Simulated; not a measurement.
System: WS₂, space group P6_3/mmc (No. 194).

Structure:
```xyz
6
Lattice="3.1800 0.0000 0.0000 -1.5900 2.7540 0.0000 0.0000 0.0000 12.5000" Properties=species:S:1:pos:R:3 pbc="T T T"
W     0.0000    1.8360    3.1250
W     1.5900    0.9180    9.3750
S     0.0000    1.8360    7.7500
S     1.5900    0.9180    1.5000
S     0.0000    1.8360   11.0000
S     1.5900    0.9180    4.7500
```

How it was computed, with an electronic-structure code: one atom of a crystal moved along a line, all else fixed, by plane-wave density functional theory with PAW datasets, free energies less that of the undisturbed cell, pressure positive in compression; scalar-relativistic. Level: LDA, no spin polarisation.

| setting | value |
| --- | --- |
| wave cutoff | 420 eV |
| k mesh | 12×12×4 |
| occupations | Gaussian |
| smearing width | 0.05 eV |
| k shift | (0, 0, 0) (mesh steps) |
| start | as given |
| moved atom | 3 |
| direction | (−0.5, −0.866, 0) (Cartesian unit vector) |

The points at displacement −0.45, −0.15, 0.3 and 0.6 follow from computed ones by symmetry.

What does the calculation give for the energy change, force along the direction (sum over moved atoms) and pressure against displacement? The displacement takes the values −0.600, −0.450, −0.300, −0.150, 0.000, 0.075, 0.150, 0.225, 0.300, 0.375, 0.450, 0.525, 0.600 Å.

The energy rises on both sides of the starting structure, which is therefore the lowest of these points. The energy change is 1.44 eV/cell at displacement −0.600 Å and 1.44 eV/cell at 0.600 Å; the lowest computed point is at displacement 0.000 Å (0.00 eV/cell). The force along the direction (sum over moved atoms) falls from 4.33 eV/Å at displacement −0.600 Å to −4.33 eV/Å at 0.600 Å, and changes sign near 0.00 Å. The pressure goes from −6.437 GPa at displacement −0.600 Å to −6.437 GPa at 0.600 Å, not monotonically, with a low of −11.462 GPa at 0.000 Å.

```
displacement (Å)  energy change (eV/cell)  force along the direction (sum over moved atoms) (eV/Å)  pressure (GPa)
          -0.600                     1.44                                                     4.33          -6.437
          -0.450                     0.84                                                     3.59          -8.553
          -0.300                     0.38                                                     2.51         -10.147
          -0.150                     0.10                                                     1.28         -11.131
           0.000                     0.00                                                     0.00         -11.462
           0.075                     0.02                                                    -0.64         -11.379
           0.150                     0.10                                                    -1.28         -11.131
           0.225                     0.22                                                    -1.90         -10.718
           0.300                     0.38                                                    -2.51         -10.147
           0.375                     0.59                                                    -3.08          -9.422
           0.450                     0.84                                                    -3.59          -8.553
           0.525                     1.13                                                    -4.02          -7.552
           0.600                     1.44                                                    -4.33          -6.437
```

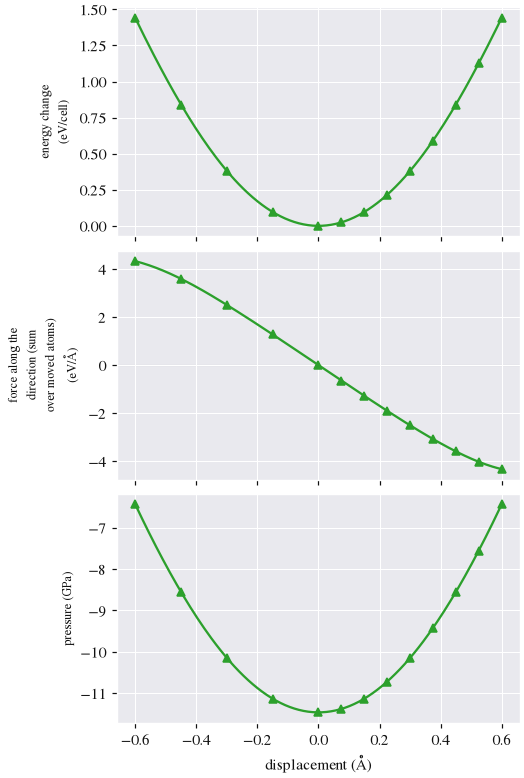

Caveats: reference crystal is not relaxed.

Timing: 9 of the runs behind this (LDA single point; inputs of 6 atoms) needed 5.4 to 52 s of wall time each (median 47 s), on 2 threads of Arm Neoverse V1. Launch command: `dft run input.yaml --threads 2 --pin off --max-ram 5120MiB --backend cpu --events-out ev --progress --plain --runs-dir out`. The hosts were shared, so the times are rough. The program was a development build.
